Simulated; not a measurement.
## Run report: GaGe8Si55, single-point calculation (part 1 of 2)

System: GaGe8Si55 (defect cell, 64 atoms in the cell).
Method: DFT PBE, scalar-relativistic, plane waves, PAW, spin-polarised.

The structure derives from a Materials Project entry.

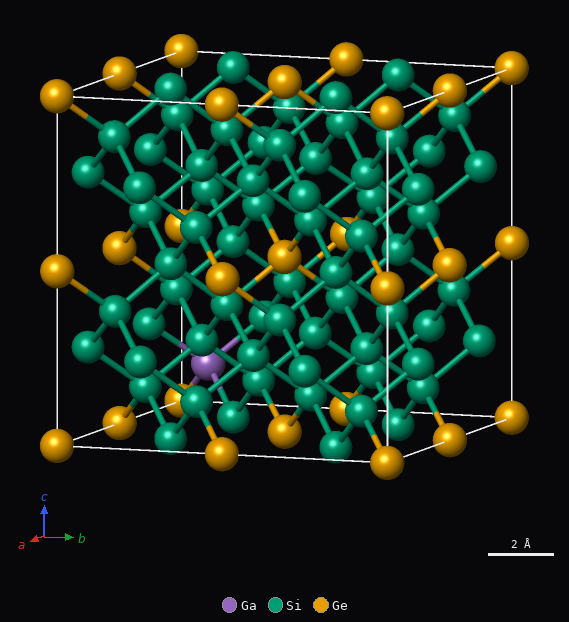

Fig. 1: The input geometry (ball-and-stick view of the cell of the calculation, seen slightly off an axis). An atom can appear more than once, as a periodic image.

**Key numbers**

- outcome: converged
- electrons treated: 345
- free energy: −73104.3404 eV
- Fermi energy: 6.729 eV
- gap on the k-point mesh: none (metallic)
- net moment of the cell: 0.00 μB
- integrated absolute moment: 0.00 μB
- largest force (length of the vector): 0.050 eV/Å
- hardware: 8 threads of Intel Xeon @ 2.50GHz (Skylake/Cascade Lake), 32 GiB of memory available, shared host
- wall time: 13 s (CPU time 82 s)
- peak memory: 3 GiB

**Notes**

The program warns: the state was not tested for a lower one. The k-point mesh is coarse for a cell of this size, so the results may not be converged.

**Input**
```yaml
crystal:
  lattice:
    - [10.93079, 0.0, 0.0]
    - [0.0, 10.93079, 0.0]
    - [0.0, 0.0, 10.93079]
  atoms:
    - { symbol: Ga, position: [0.1289639722, 0.1291144851, 0.1294698573] }
    - { symbol: Si, position: [0.1266125009, 0.1264410815, 0.6267092857] }
    - { symbol: Si, position: [0.1266110511, 0.6263806883, 0.1267891367] }
    - { symbol: Si, position: [0.1272188962, 0.6272439898, 0.627717251] }
    - { symbol: Si, position: [0.6265367859, 0.1264103214, 0.1268150474] }
    - { symbol: Si, position: [0.6274942184, 0.1270841089, 0.6277280133] }
    - { symbol: Si, position: [0.6275039485, 0.6272800969, 0.1273839707] }
    - { symbol: Si, position: [0.6268921197, 0.6266210212, 0.6271512922] }
    - { symbol: Si, position: [-0.0029636383, 0.2511390214, 0.2515413733] }
    - { symbol: Si, position: [-0.0001582333, 0.2494963251, 0.750209683] }
    - { symbol: Si, position: [-0.000358291, 0.7496920468, 0.2498341534] }
    - { symbol: Si, position: [-0.0001814446, 0.7494641533, 0.749891924] }
    - { symbol: Si, position: [0.4986435511, 0.2492440622, 0.2494026492] }
    - { symbol: Si, position: [0.5001661593, 0.2494898295, 0.749246223] }
    - { symbol: Si, position: [0.5001705435, 0.7489014343, 0.2498373029] }
    - { symbol: Si, position: [0.4997527404, 0.7497606808, 0.7500823729] }
    - { symbol: Si, position: [0.2514117128, 0.2510536148, -0.0027251812] }
    - { symbol: Si, position: [0.249321138, 0.2492467449, 0.4988708238] }
    - { symbol: Si, position: [0.2497031941, 0.7496789154, -0.0001607874] }
    - { symbol: Si, position: [0.2497789942, 0.7488393884, 0.5004268334] }
    - { symbol: Si, position: [0.7501307978, 0.2494211549, 8.32045e-05] }
    - { symbol: Si, position: [0.7491214555, 0.2494679007, 0.5003970541] }
    - { symbol: Si, position: [0.7498170531, 0.7494892743, 3.91197e-05] }
    - { symbol: Si, position: [0.7498917035, 0.7497246622, 0.4999882247] }
    - { symbol: Si, position: [0.251287349, -0.0040306912, 0.2514860473] }
    - { symbol: Si, position: [0.2497538985, -0.0007468206, 0.7501468722] }
    - { symbol: Si, position: [0.2494707677, 0.498216264, 0.2495440874] }
    - { symbol: Si, position: [0.2498541527, 0.4994835785, 0.7492431211] }
    - { symbol: Si, position: [0.7501113227, -0.0007518622, 0.2498326425] }
    - { symbol: Si, position: [0.7499090546, -0.000811162, 0.7501083093] }
    - { symbol: Si, position: [0.7490770026, 0.4994921375, 0.2499837406] }
    - { symbol: Si, position: [0.7500273432, 0.4990160434, 0.7501744447] }
    - { symbol: Si, position: [0.3735702859, 0.1249869678, 0.3737486143] }
    - { symbol: Si, position: [0.3738997877, 0.1277808216, 0.8725363724] }
    - { symbol: Si, position: [0.3731280778, 0.6260088497, 0.3732737335] }
    - { symbol: Si, position: [0.3735567738, 0.6264782571, 0.8735828804] }
    - { symbol: Si, position: [0.8723550765, 0.1277477778, 0.3741344978] }
    - { symbol: Si, position: [0.8739085972, 0.1256587506, 0.874040638] }
    - { symbol: Si, position: [0.8733917902, 0.6264786343, 0.3737615952] }
    - { symbol: Si, position: [0.873785921, 0.6263147528, 0.8739447897] }
    - { symbol: Si, position: [0.3742206917, 0.3741552847, 0.1246762511] }
    - { symbol: Si, position: [0.3735133483, 0.3732624382, 0.6258540908] }
    - { symbol: Si, position: [0.3742516009, 0.8725203825, 0.1274537206] }
    - { symbol: Si, position: [0.3738635588, 0.8737397855, 0.6264393233] }
    - { symbol: Si, position: [0.8727553108, 0.3741852699, 0.1276769354] }
    - { symbol: Si, position: [0.8738962735, 0.3736191455, 0.6265085892] }
    - { symbol: Si, position: [0.8740788368, 0.8738569079, 0.1254319898] }
    - { symbol: Si, position: [0.8741205091, 0.8739250491, 0.6263713493] }
    - { symbol: Si, position: [0.1246484424, 0.3740849701, 0.3743064779] }
    - { symbol: Si, position: [0.1276215687, 0.3740357936, 0.8728851734] }
    - { symbol: Si, position: [0.1273797762, 0.872374666, 0.3744617118] }
    - { symbol: Si, position: [0.1253990866, 0.8737463547, 0.8740693439] }
    - { symbol: Si, position: [0.6257351077, 0.373124384, 0.3736101198] }
    - { symbol: Si, position: [0.6264432042, 0.3734591984, 0.8740100604] }
    - { symbol: Si, position: [0.6263528764, 0.8736457567, 0.3738961188] }
    - { symbol: Si, position: [0.6262198673, 0.8738641144, 0.8743168765] }
    - { symbol: Ge, position: [-0.0001951083, -0.0006887554, -0.0003575889] }
    - { symbol: Ge, position: [2.17485e-05, 0.0001613106, 0.4989963612] }
    - { symbol: Ge, position: [0.0001349612, 0.4989318734, 0.0001450588] }
    - { symbol: Ge, position: [0.0002251803, 0.5008743957, 0.5009595834] }
    - { symbol: Ge, position: [0.4988938775, 0.000208116, 9.78014e-05] }
    - { symbol: Ge, position: [0.5007987927, 0.0003078406, 0.5007665224] }
    - { symbol: Ge, position: [0.5009814471, 0.5008694924, 0.0002165841] }
    - { symbol: Ge, position: [0.4998143453, 0.4998126727, 0.4998262962] }
magnetization:
  spin_polarized: true
basis:
  ecutwfc: 420
  fft_grid_basis: typed
kpoints:
  mp_grid: { grid: [1, 1, 1] }
hamiltonian:
  xc: pbe
  pseudopotentials: { kind: paw }
scf:
  occupations: { method: gaussian, width: 0.05 }
  n_extra_bands: 23
output:
  forces: true
  stress: false
  eigenvalues: true
  bader: false
  write_density: false
  volumetric_format: npy
  populations: true
  band_densities:
    - { e_range: [-0.25, 0.25] }
    - { e_range: [-1.2, 0.0] }
    - { e_range: [0.0, 1.2] }
    - { e_range: [-0.11, 0.03] }
    - { e_range: [0.21, 0.27] }
    - { e_range: [0.59, 1.13] }
    - { e_range: [-1.04, -0.82] }
  dos:
    e_range: [-30, 8]
    de: 0.02
    method: { smearing: { sigma: 0.03, scheme: gaussian } }
    projected: { site_lists: { Ga: [Ga], Ge: [Ge], Si: [Si] } }
checkpoint:
  read: start.run
  write: ck
  compress: false
  write_wavefunctions: false
  write_every: 100000
```

Run as:
```bash
dft run input.yaml --threads 8 --pin off --max-ram 16384MiB --backend cpu --events-out ev --progress --plain --runs-dir out
```

**Output**
```
Warning: checkpoint.read: spin seed differs: saved b748d58d0e4d…, current ec00cef56297…; the loaded state replaces the seed-built initial guess (but the starting_ns of a DFT+U solve that opens without the state's occupation matrices), so the run may converge into the producing seed's basin, or, where the symmetry group that follows from this deck's starting moments and starting_ns does not hold the saved magnetisation, lose that magnetisation at its first build. Where atoms have moved since the state was saved, this difference can also decide whether moments are moved with them. A self-consistent run of this deck without the state starts from its starting moments and, under a DFT+U term, its starting_ns
scf.n_extra_bands = 23 over 173 filled bands (N_el = 345.0): the run solves 196 bands
Engine: dft, x86_64-unknown-linux-gnu
Pseudopotentials: kind: paw
Pseudopotential: Ga, paw, valence charge 13, recommended cutoff 420 eV (normal), Ga.paw
Pseudopotential: Si, paw, valence charge 4, recommended cutoff 420 eV (normal), Si.paw
Pseudopotential: Ge, paw, valence charge 14, recommended cutoff 420 eV (normal), Ge.paw
Functional definition: PBE
  parameter kappa = 0.804
  parameter beta = 0.06672455060314922
  exchange = pbe_x(kappa = kappa, mu = beta*pi^2/3)
  correlation = pbe_c(beta = beta)
Crystal: 64 atoms, lattice volume = 1306.035 Å³
Basis set: ecut = 420 eV, 25533 PW (Γ), exchange–correlation on 150×150×150 points (8 copies of the dense FFT grid, shifted against one another)
Bands: 196, of which v1, the nominal top of the filled ones, is band 173 counted from 1 (172 counted from 0)
Symmetry: 1 space group operations
Space group: P1 (ITA 1), of the structure as read, at distance tolerance 1.1e-4 Å
k-points: 1
Non-local potential: Ga, projectors of the file, l = 0: 2, l = 1: 2, l = 2: 3, l = 3: 1
Non-local potential: Si, projectors of the file, l = 0: 2, l = 1: 2, l = 2: 2
Non-local potential: Ge, projectors of the file, l = 0: 2, l = 1: 2, l = 2: 3, l = 3: 1
PAW form: soft (Blöchl's): semilocal exchange-correlation on the pseudo side does not see the compensation charge
PAW one-centre angular grid: Ga, 590 points (default); XC on 64 Gauss nodes
PAW one-centre angular grid: Si, 110 points (default); XC on 64 Gauss nodes
PAW one-centre angular grid: Ge, 590 points (default); XC on 64 Gauss nodes
Initial density: read from a saved state, or passed on in memory by an earlier SCF of this step, an earlier step, the calling program or the single point that the run made first
Stability of the state it starts from, as read at its close in the collinear treatment: not read negative (Ritz values of 1 − χ₀K, real part plus size of imaginary part, from 0.12 to 0.15, by its mixing steps under no symmetry); its run was given moments
Initial wavefunctions: pseudopotential atomic-orbital guess
Functional: x = pbe(κ = 0.804, μ = 0.2195149727645171), c = pbe(β = 0.06672455060314922)
iter 1 solved again at ethr=2.45e-7 eV; its pass at ethr=3.10e-3 eV (dr2=8.47e-4 eV) is discarded
```
